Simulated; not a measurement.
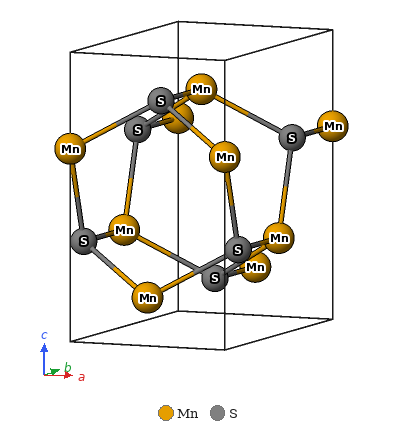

A ball-and-stick picture of a crystal structure, seen slightly off an axis. The parallelepiped is the cell (the run's own, in a reduced setting).

```cif
data_structure
_symmetry_space_group_name_H-M 'P 1'
_symmetry_Int_Tables_number 1
_cell_length_a 4.0472
_cell_length_b 6.5286
_cell_length_c 7.0100
_cell_angle_alpha 90.000
_cell_angle_beta 90.000
_cell_angle_gamma 90.000
_cell_volume 185.22
loop_
_atom_site_label
_atom_site_type_symbol
_atom_site_fract_x
_atom_site_fract_y
_atom_site_fract_z
_atom_site_occupancy
Mn1 Mn 0.00005 0.00000 0.66665 1
Mn2 Mn 0.50005 0.00000 0.16665 1
Mn3 Mn 0.50005 0.50000 0.83335 1
Mn4 Mn 0.00005 0.50000 0.33335 1
S1 S 0.00005 0.62500 0.66665 1
S2 S 0.50005 0.62500 0.16665 1
S3 S 0.50005 0.12500 0.83335 1
S4 S 0.00005 0.12500 0.33335 1
```

Run with an electronic-structure code, DFT, PAW plane waves, r2SCAN and these settings: 500 eV cutoff, k-points about 0.36 Å⁻¹ apart, Methfessel-Paxton smearing of 0.058 eV, collinear spins.

> Which sites are magnetic, and in what arrangement?

In the lowest state found: antiferromagnetic (within this cell). Site moments: 2 Mn +4.2 μB and 2 Mn −4.2 μB. The net spin moment of the whole cell is 0.0 μB.

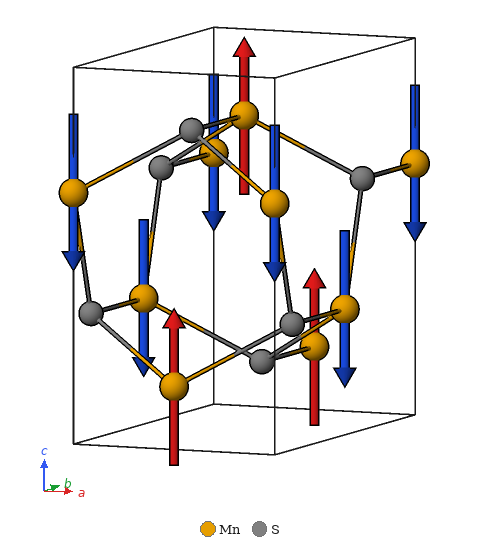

Arrows are the site magnetic moments above 0.25 μB (those induced on non-metal atoms are left out); longer means larger, and red and blue are up and down (without spin-orbit coupling the axis itself is arbitrary).

Provenance: a structure as deposited in the Crystallography Open Database, scaled to 103.9 % of the listed volume; not relaxed. The program was used for an electronic-structure calculation on it.

At this level of theory the cell isn't at rest (stretched, at -4 GPa), so its distances can differ from those at equilibrium, the more so the softer the solid, and its magnetic state may change on relaxation.

Run time: the run behind this (8 atoms in its input) needed 7.6 min of wall time on one thread (processor not recorded). The program was a development build.
